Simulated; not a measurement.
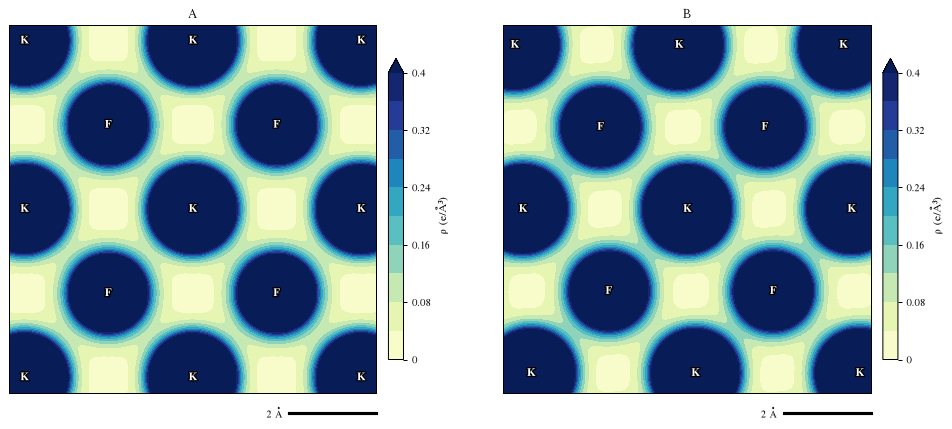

KF. The valence electron density of two cells that differ in size and shape, on the (011) plane of each (indices in the axes of the calculation cell), at one length scale and on one colour scale; one has 19.6 and the other 20.6 Å³ an atom.

These are results of DFT r2SCAN, scalar-relativistic, plane waves, PAW, not measurements.

Core electrons are frozen (PAW), and the valence fields are smoothed inside the atomic spheres.

The larger cell:

```
K F
1.0
     0.00000    2.74034    2.74034
     2.74034    0.00000    2.74034
     2.74034    2.74034    0.00000
K F
1 1
Direct
  0.00000 0.00000 0.00000
  0.50000 0.50000 0.50000
```

The smaller cell: a = 3.782 Å, b = 3.782 Å, c = 3.875 Å, α = 59.18°, β = 59.18°, γ = 61.64°.

Which is the denser cell? Describe the effect of the change.

Panel B is the smaller cell, by 5 % in volume. From the larger cell to the smaller, the shortest K–F contact goes from 2.74 to 2.61 Å, and the density at its midpoint from 0.1 to 0.14 e/Å³; the pressure goes from −2.6 to −1.1 GPa; the Kohn–Sham gap goes from 6.4 eV to 6.6 eV.

Time and hardware: of two timed runs behind this (r2SCAN single point; inputs of 2 atoms), the shorter needed 3.1 s of wall time and the longer 5.1 s, on one thread of Arm Neoverse V1. The hosts were shared, and the program was a development build.
